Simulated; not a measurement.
System: Al$_{2}$O$_{3}$, space group P-6m2, 5 atoms in the cell.

```cif
data_structure
_symmetry_space_group_name_H-M 'P 1'
_symmetry_Int_Tables_number 1
_cell_length_a 2.8843
_cell_length_b 2.8843
_cell_length_c 9.3368
_cell_angle_alpha 90.000
_cell_angle_beta 90.000
_cell_angle_gamma 120.000
_cell_volume 67.27
loop_
_atom_site_label
_atom_site_type_symbol
_atom_site_fract_x
_atom_site_fract_y
_atom_site_fract_z
_atom_site_occupancy
Al1 Al 0.00000 0.00000 0.85001 1
Al2 Al 0.00000 0.00000 0.14999 1
O1 O 0.33333 0.66667 0.77768 1
O2 O 0.66667 0.33333 0.00000 1
O3 O 0.33333 0.66667 0.22232 1
```

Level of theory: PBE, built-in PAW, no spin polarisation, no spin-orbit coupling, 8×8×3 k mesh, 420 eV cutoff, Fermi-Dirac smearing of 0.05 eV.

What does the calculation give for the electronic structure? The path is Γ–M–K–Γ–A–L–H–A|L–M|K–H.

The material is gapped. The gap along this path is 4.79 eV and indirect, from the valence-band top between K and Γ to the conduction-band bottom at Γ; the smallest direct gap is 5.03 eV, at Γ. At H the top valence band lies only 0.03 eV lower. The top valence band spans 0.6 eV and the lowest conduction band 4.8 eV. The direct gaps are 8.40 eV at L, 5.03 eV at Γ and 5.22 eV at A.

LDA, GGA and most meta-GGA functionals understate gaps. The usual form of Al2O3 is corundum.

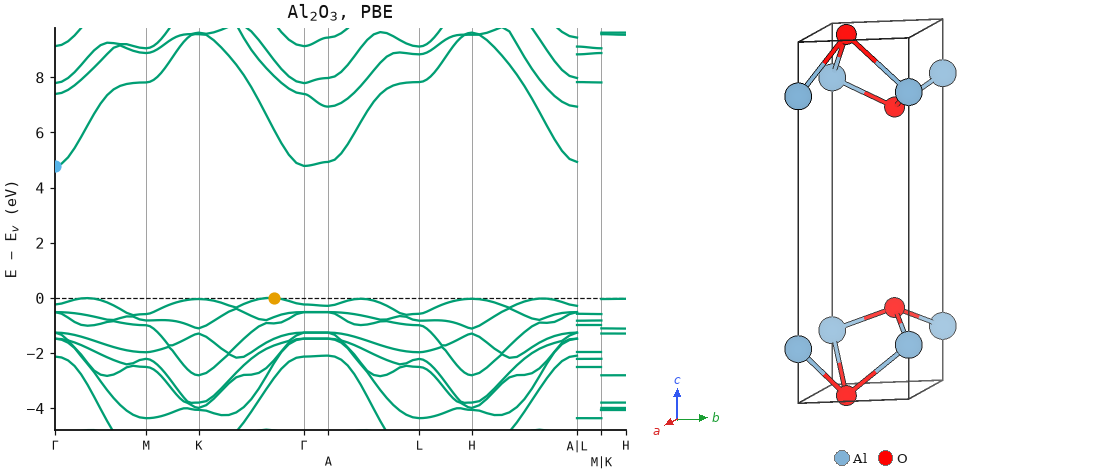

Band structure, beside the structure. Energies are counted from the top of the valence band.

The PBE band structure behind this (5 atoms in its input) took 6.4 s of wall time on 2 threads of Arm Neoverse V2, with a peak memory of 0.35 GiB. The command was `dft run input.yaml --threads 2 --pin off --max-ram 5632MiB --backend cpu --events-out ev --progress --plain --runs-dir out`. The host was shared, and the program was a development build.
